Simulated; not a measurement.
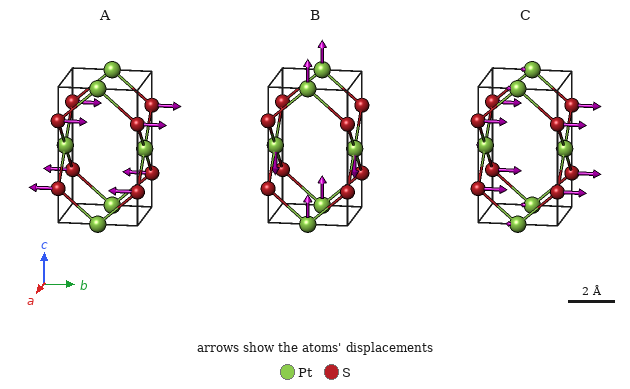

Modes of a crystal of PtS, space group P4₂/mmc (No. 131), at the zone centre (one member of each degenerate set). The purple arrows give the relative displacements of the atoms. A ball-and-stick model of the cell of the calculation, seen slightly off an axis.

Computed with DFT PBE, scalar-relativistic, plane waves, PAW.

Frequencies are those without the non-analytic (LO–TO) term.

Which are infrared-active and which Raman-active?

Answer. A is E_g, Raman-active by symmetry (306 cm⁻¹). B is B₂u, silent by symmetry (neither infrared- nor Raman-active) (160 cm⁻¹). C is E_u, infrared-active by symmetry (390 cm⁻¹). The crystal has a centre of inversion, so no mode is both.

A run of the PBE phonon calculation behind this needed 22 min on one thread of Arm Neoverse V2, with a peak memory of 2.1 GiB. The host was shared with other jobs. The program was a development build.
